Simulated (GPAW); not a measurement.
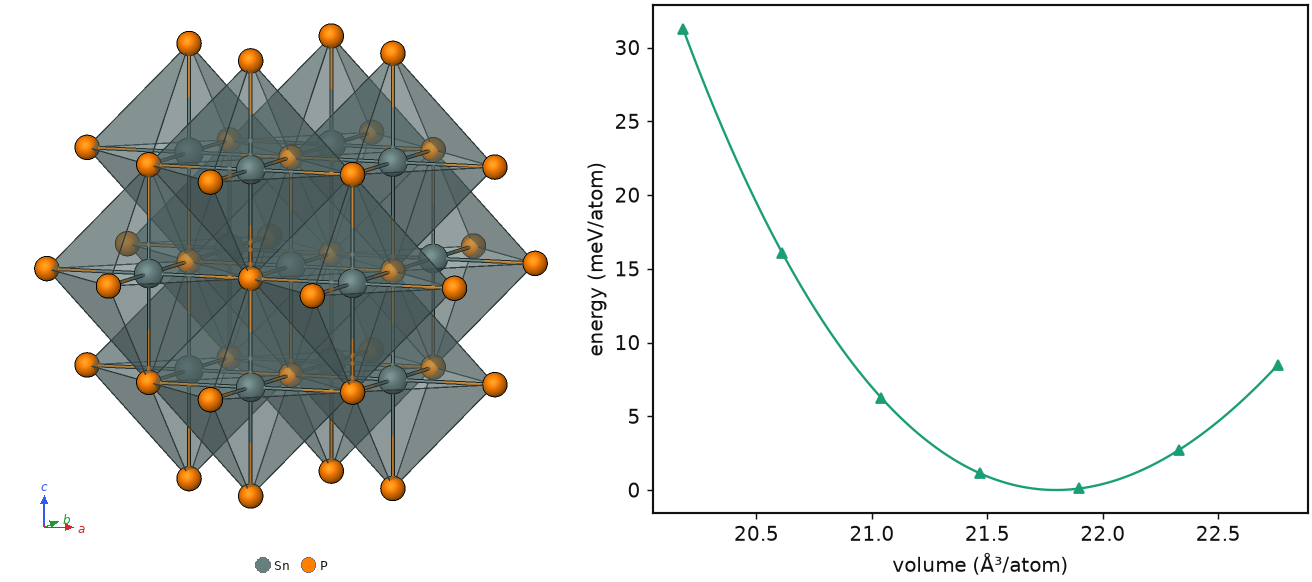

The plot gives the computed energy against volume for SnP, space group Fm-3m (No. 225). The conventional cell is drawn beside the plot.

Structure:
```cif
data_structure
_symmetry_space_group_name_H-M 'P 1'
_symmetry_Int_Tables_number 1
_cell_length_a 3.9306
_cell_length_b 3.9306
_cell_length_c 3.9306
_cell_angle_alpha 60.000
_cell_angle_beta 60.000
_cell_angle_gamma 60.000
_cell_volume 42.94
loop_
_atom_site_label
_atom_site_type_symbol
_atom_site_fract_x
_atom_site_fract_y
_atom_site_fract_z
_atom_site_occupancy
Sn1 Sn 0.50000 0.50000 0.50000 1
P1 P 0.00000 0.00000 0.00000 1
```

Method: PAW DFT in plane waves, on a grid or in atomic orbitals, no spin polarisation; energies at scaled volumes of the given cell, shape and fractions fixed, counted from the fit's minimum, third-order Birch-Murnaghan fit (GPAW 26.7.0). Level: PBE.

| setting | value |
| --- | --- |
| k mesh | 8×8×8 |
| occupations | Fermi–Dirac |
| smearing width | 0.05 eV |
| potentials | GPAW PAW data sets (gpaw data 1.2.1) |
| wave cutoff | 600 eV |
| program settings | basis pw |

From this curve and the settings, what does the calculation give for the pressure at the same points?

The pressure falls from 6.72 GPa at volume 20.18 Å³/atom to −2.75 GPa at 22.76 Å³/atom, and changes sign near 21.79 Å³/atom.

```
volume (Å³/atom)  pressure (GPa)
           20.18            6.72
           20.61            4.61
           21.04            2.73
           21.47            1.08
           21.90           -0.35
           22.33           -1.60
           22.76           -2.75
```

Timing: the PBE equation of state behind this (2 atoms in its input) took 2.9 min on one thread of Arm Neoverse N1. The host was shared with other jobs.
